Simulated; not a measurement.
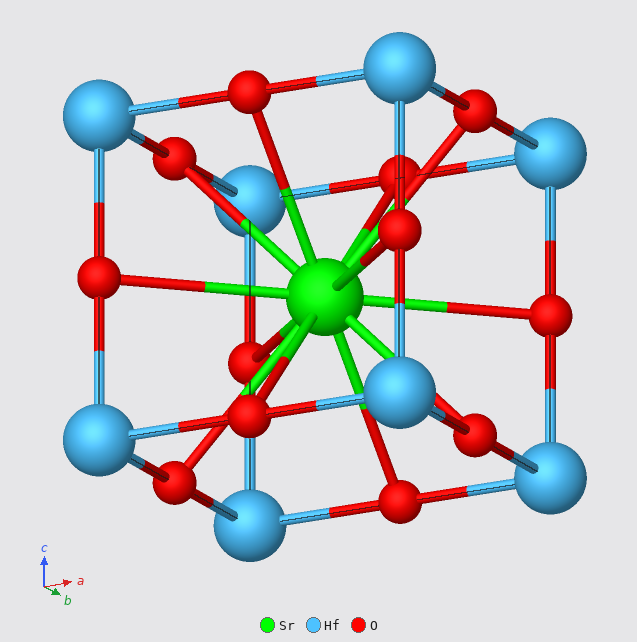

This ball-and-stick model is shown from a general direction. Atoms at the boundary of the simulation cell (the box) are drawn once for each face, edge or corner they touch.

The run was set up as follows:
```yaml
crystal:
  lattice:
    - [4.1180615801, 0.0, 0.0]
    - [0.0, 3.9142175319, 0.0]
    - [0.0, 0.0, 4.1180615801]
  atoms:
    - { symbol: Sr, position: [0.5, 0.5, 0.5] }
    - { symbol: Hf, position: [0.0, 0.0, 0.0] }
    - { symbol: O, position: [0.5, 0.0, 0.0] }
    - { symbol: O, position: [0.0, 0.5, 0.0] }
    - { symbol: O, position: [0.0, 0.0, 0.5] }
kpoints:
  mp_grid: { grid: [6, 6, 6] }
  band_path:
    path: [[0.0, 0.0, 0.0], [0.0, 0.5, 0.0], [0.5, 0.5, 0.0], [0.5, 0.5, 0.5]]
    npoints: 1
hamiltonian:
  xc: pbe
scf:
  occupations: { method: fermi_dirac, width: 0.02 }
  n_extra_bands: 5
output:
  forces: true
  stress: true
  eigenvalues: true
  write_density: true
  write_potential: true
  elf: true
  volumetric_format: npy
```
Run as:
```sh
dft run input.yaml --threads 4 --pin off --max-ram 4608MiB --backend cpu --events-out ev --progress --plain --runs-dir out
```

Method: DFT, PBE, plane waves, PAW; a cutoff energy of 420 eV, 6×6×6 k-mesh, Fermi-Dirac smearing of 0.02 eV, no spin polarisation.

Q: What is the electronic character?

A: An insulator at this level, with a gap of 3.63 eV, direct.

Q: Which way would the volume go on relaxing?

A: The computed pressure is 14.8 GPa (compressed: it would expand). The stress isn't hydrostatic: its largest component is 27.7 GPa in size.

Origin of the cell: a structure as deposited in the Crystallography Open Database. The cell was then strained or its atoms displaced on purpose. A calculation with the program used it as input.

At this level of theory the cell isn't at rest (compressed, at 15 GPa), so its distances can differ from those at equilibrium, the more so the softer the solid.

The PBE single point behind this (5 atoms in its input) took 2.4 s on 4 threads of Arm Neoverse V1, with a peak memory of 0.41 GiB. The host was shared, so the time is rough. The program was a development build.
